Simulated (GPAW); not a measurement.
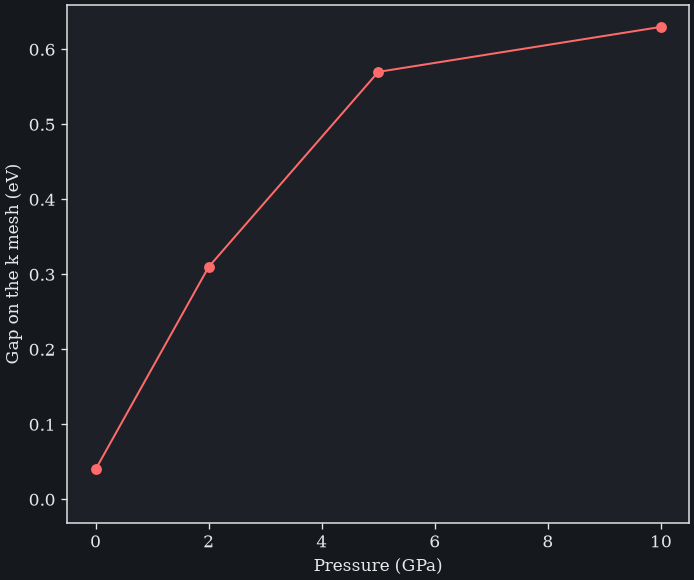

Smallest gap on the k mesh.

System: zincblende GaSb, space group F-43m, 2 atoms in the primitive cell; at the first pressure, cubic a = 6.117 Å. Cell and atoms are relaxed at each pressure, in this structure whether or not it stays the stable one. Method: PBEsol, PAW data sets generated in the run's folder for this functional, no spin polarisation, no spin-orbit coupling, 8×8×8 k mesh, 600 eV cutoff (GPAW).

How does the gap change along the series?

Answer. The gap grows from 0.04 eV at 0 GPa to 0.63 eV at 10 GPa.

```
pressure  gap (eV)  volume (Å³/atom)
   0 GPa      0.04             28.61
   2 GPa      0.31             27.56
   5 GPa      0.57             26.40
  10 GPa      0.63             24.89
```

Later steps reuse the first step's grids. Spin-orbit coupling is left out, which matters for Sb. LDA, GGA and most meta-GGA functionals understate gaps. Gaps under 0.10 eV are within the smearing.

Run times: 4 timed runs behind this (PBEsol cell relaxation; inputs of 2 atoms) needed 51 s to 2.6 min of wall time each, on one thread of Intel Xeon at 2.5 GHz (Skylake/Cascade Lake). The hosts were shared with other jobs.
